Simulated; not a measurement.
AlAs: several calculations on one system

**1. Relaxation**

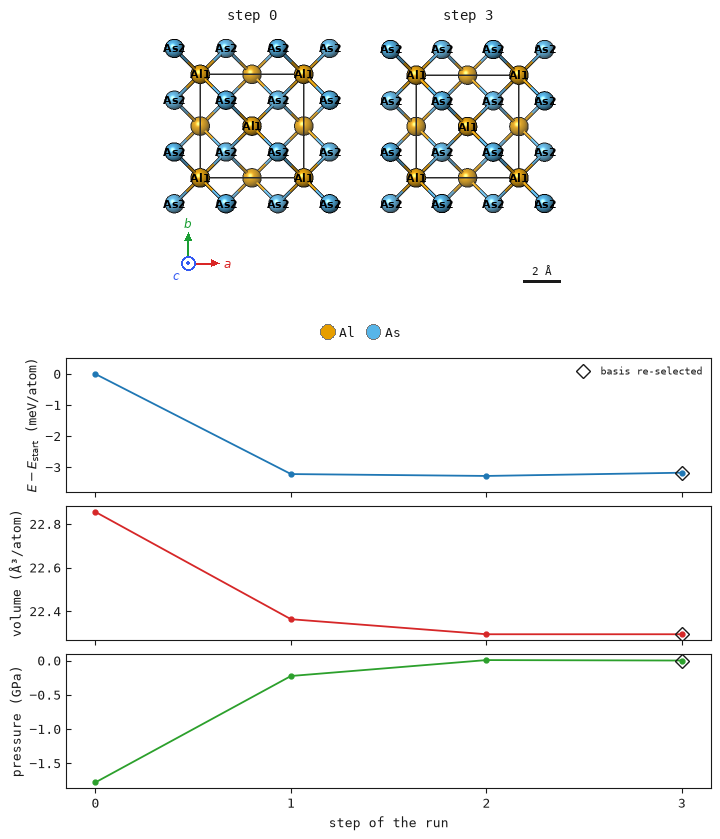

First and last geometry of a relaxation of crystalline AlAs (set up in F-43m), with the history of the run. A ball-and-stick model of the conventional cell (4 times the calculation's cell), seen along the c axis. Lengths and directions refer to the drawn axes.

The calculation used an electronic-structure code, DFT LDA, scalar-relativistic, plane waves, PAW. (plane-wave cutoff 420 eV; k-point mesh 8 × 8 × 8; occupations gaussian; smearing width 0.02 eV; no spin polarisation; cell and atoms relaxed; force threshold 0.005 eV/Å; at most 80 steps)

### Did the run converge, and what did it change?

It converged. Over 2 accepted moves (3 points after the start) the energy falls by 3.2 meV per atom. All forces vanish by symmetry, so only the cell relaxes. The pressure goes from −1.78 to 0.00 GPa. At 1 point the geometry stayed and the basis and grid were re-selected for the new cell (energy shift of 0.1 meV per atom at most each time). No atom moves by more than 0.005 Å relative to the cell. The drawn cell changes as follows: a = b = c 5.676 → 5.629 Å (−0.8 %); the volume changes by −2.5 %. Some distances before and after: Al1–As2 2.458 → 2.437 Å. The space group stays F-43m (No. 216). Cost: 2.7 s on 4 threads of Arm Neoverse V1 (shared host), peak memory 0.32 GiB.

**2. Relaxation**

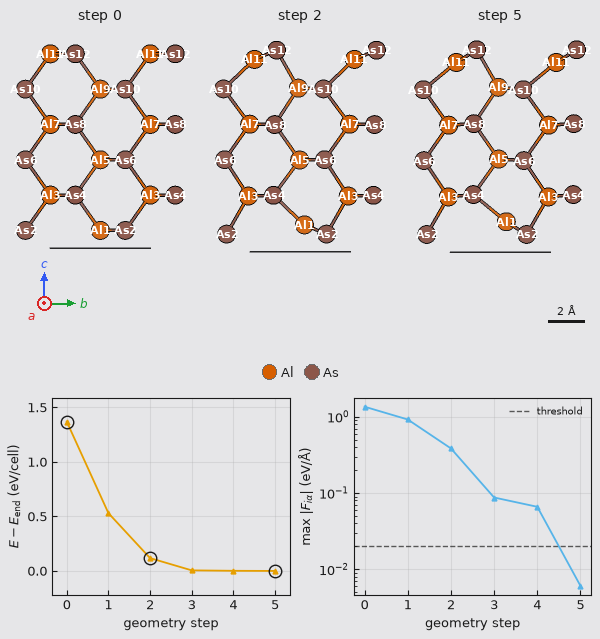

Frames of a relaxation of a slab of composition AlAs (cut from the F-43m phase), marked on the history of the run. A ball-and-stick model of the 2 × 1 repeat of the cell, outlined in the plane, without the vacuum, seen along the a axis.

Case: (1 1 0) slab, atoms relaxed. The slab is the (1 1 0) face of AlAs.

These are results of DFT LDA, scalar-relativistic, plane waves, PAW, not measurements. (plane-wave cutoff 420 eV; k-point mesh 7 × 5 × 1; occupations gaussian; smearing width 0.05 eV; no spin polarisation; dipole correction; atoms relaxed in a fixed cell; force threshold 0.02 eV/Å; at most 60 steps)

Describe the path.

Answer. The energy falls by 1.370 eV per cell of the calculation in 5 geometry steps. The largest force component goes from 1.4 to 0.0061 eV/Å. The largest moves relative to the layer's centre, 0.59 Å, are those of Al1 and Al11. Al11 goes at 34° to the normal (−c side). Largest moves by element: Al 0.59 Å, As 0.24 Å. The cell doesn't change. Near-neighbour distances that change, for instance: Al11–As12 2.437 → 2.406 Å, Al3–As6 2.437 → 2.464 Å, Al5–As6 2.437 → 2.447 Å, Al3–As4 2.437 → 2.443 Å. Among the angles between lasting bonds that change: Al1–As2–Al3 109.5° → 88.8°, Al1–As4–Al5 109.5° → 94.1°, As2–Al1–As4 109.5° → 123.9°. Energy changes below include the shifts from bases selected anew. From step 0 to 2: Al atoms move most (0.39 Å), energy −1.252 eV per cell of the calculation. From step 2 to 5: Al atoms move most (0.20 Å), energy −0.118 eV per cell of the calculation.

**3. A change**

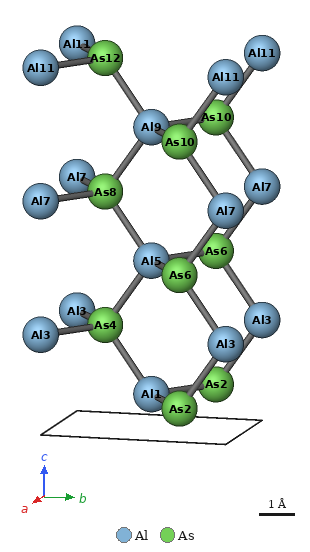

This is a (1 1 0) slab of AlAs as cut from the relaxed bulk. The picture is a ball-and-stick view of the cell of the calculation, outlined in the plane, without the vacuum, seen slightly off an axis.

Theory: DFT LDA, scalar-relativistic, plane waves, PAW. (plane-wave cutoff 420 eV; occupations gaussian; no spin polarisation) The k-mesh is chosen for each cell (8×8×8, 7×5×1). Smearing widths differ between the runs.

The variant: The atoms of the slab are relaxed at the bulk's in-plane cell.

The input:
```yaml
crystal:
  lattice:
    - [3.9803182923, 0.0, 0.0]
    - [0.0, 5.6290201116, 0.0]
    - [0.0, 0.0, 24.9507957308]
  atoms:
    - { symbol: Al, position: [0.5, 0.5, 0.3005916156] }
    - { symbol: As, position: [0.0, 0.75, 0.3005916156] }
    - { symbol: Al, position: [0.0, 0.0, 0.3803549694] }
    - { symbol: As, position: [0.5, 0.25, 0.3803549694] }
    - { symbol: Al, position: [0.5, 0.5, 0.4601183231] }
    - { symbol: As, position: [0.0, 0.75, 0.4601183231] }
    - { symbol: Al, position: [0.0, 0.0, 0.5398816769] }
    - { symbol: As, position: [0.5, 0.25, 0.5398816769] }
    - { symbol: Al, position: [0.5, 0.5, 0.6196450306] }
    - { symbol: As, position: [0.0, 0.75, 0.6196450306] }
    - { symbol: Al, position: [0.0, 0.0, 0.6994083844] }
    - { symbol: As, position: [0.5, 0.25, 0.6994083844] }
basis:
  ecutwfc: 420
kpoints:
  mp_grid: { grid: [7, 5, 1] }
hamiltonian:
  xc: lda
scf:
  occupations: { method: gaussian, width: 0.05 }
output:
  forces: true
  eigenvalues: true
relax:
  adjacent_minimum: "off"
  f_tol: 0.02
  max_steps: 60
efield:
  axis: 3
  dipole_correction: true
  ramp_width: 0.04
```

Command:
```bash
dft run input.yaml --threads 4 --pin off --max-ram 8192MiB --backend cpu --events-out ev --progress --plain --runs-dir out
```

Question: What does the calculation give for the changed structure?

Answer: The surface energy (mean of the two faces) falls from 1.39 to 0.90 J/m². The top spacing, between the AlAs and AlAs planes, goes from 1.99 to 1.82 Å (−8.4 %), the bottom one (AlAs to AlAs) from 1.99 to 1.82 Å (−8.4 %). The top plane rumples by 0.72 Å. The cell stays as it was. The largest moves relative to the layer's centre, 0.59 Å, are those of Al1 and Al11. Al11 goes at 34° to the normal (−c side). By element the largest moves are Al 0.59 Å, As 0.24 Å. Some distances before and after: Al–As 2.437 → 2.406 to 2.464 Å.

Drawn alike, the variant:

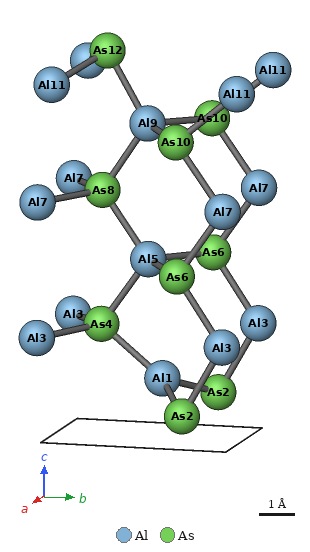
